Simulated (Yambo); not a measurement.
System: zincblende ZnSe, space group F-43m (No. 216), 2 atoms in the primitive cell; cubic a = 5.668 Å. Starting point: PBE, PseudoDojo 0.5 SR PBE standard, no spin polarisation, no spin-orbit coupling, 4×4×4 k mesh, 1170 eV cutoff, fixed occupations (Yambo 5.3.0). Many-body step: HF with cutoff of exchange and Vxc 86 Ry.

In PBE the smallest gap over these k points is 1.29 eV, with direct gaps of 1.29 eV at Γ, 3.41 eV at L and 5.17 eV at X.

Question: What does HF give?

Answer: Over the k points that were corrected, the smallest gap goes from 1.29 eV in PBE (direct at Γ) to 9.12 eV in HF (direct at Γ), a change of +7.83 eV (+608 %). Counted from the valence top, the lowest empty level moves by +7.83 eV at Γ, +8.05 eV at L and +8.10 eV at X; over the 8 points that were corrected the shifts run from +7.83 to +8.21 eV: a spread of 0.38 eV on a mean of 8.07 eV, so one scissor shift describes this level well. The top filled level also moves against the valence top, by −0.26 eV at X.

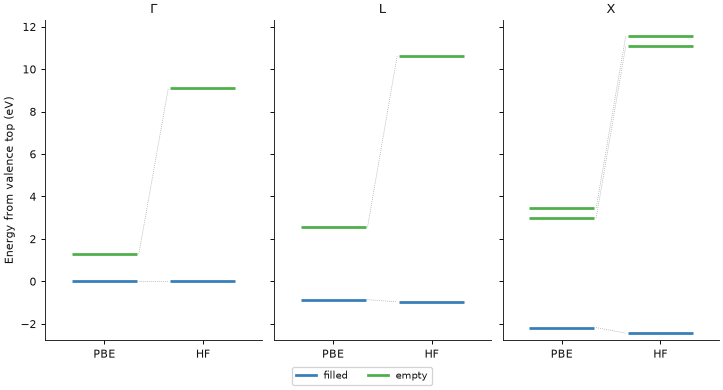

Levels at Γ, L and X in PBE and in HF, each set counted from its own valence top. Only the states that were corrected are drawn, so degenerate partners can be missing.

| k point | PBE direct gap (eV) | HF direct gap (eV) |
| --- | --- | --- |
| Γ | 1.29 | 9.12 |
| L | 3.41 | 11.57 |
| X | 5.17 | 13.54 |

Hartree-Fock has no screening and overstates gaps by far. The k mesh is coarse (spacing up to 0.48 Å⁻¹), so the values aren't converged. The potentials hold a filled d shell without the s and p states of that shell, which can shift GW and Hartree-Fock gaps by tenths of an eV. Spin-orbit coupling is left out, which matters for Se.

The Yambo run behind this (2 atoms in its input) took 7.7 s of wall time on one thread of Arm Neoverse V2. The host was shared with other jobs. The ground-state run before it isn't counted.
